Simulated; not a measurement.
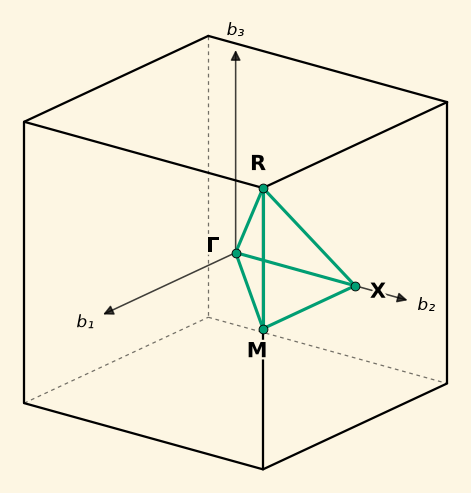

Crystal: TiRu, the end point of a relaxation with DFT r2SCAN, scalar-relativistic, plane waves, PAW. The first Brillouin zone and its special points. The drawing is computed from the coordinates (standard cell, symmetry found to 0.002 Å).

Space group No. 221, Pm-3m; a = 3.066 Å, b = 3.066 Å, c = 3.066 Å, α = 90.00°, β = 90.00°, γ = 90.00°.

Labels and path follow the convention of Hinuma et al. (2017), as computed by seekpath; the arrows show the directions of the reciprocal primitive vectors b₁, b₂, b₃, in which coordinates are given; lengths include the factor 2π.

Q: List the special points with their coordinates and distances from Γ.

A:
```csv
point,k₁,k₂,k₃,length of k (1/Å)
Γ,0,0,0,0.000
R,1/2,1/2,1/2,1.775
M,1/2,1/2,0,1.449
X,0,1/2,0,1.025
```

Q: What is the zone's volume?

A: (2π)³ over the primitive cell's volume of 28.83 Å³: 8.6 Å⁻³.

Timing: the r2SCAN cell relaxation behind this (2 atoms in its input) took 67 s of wall time on one thread (processor not recorded). The program was a development build.
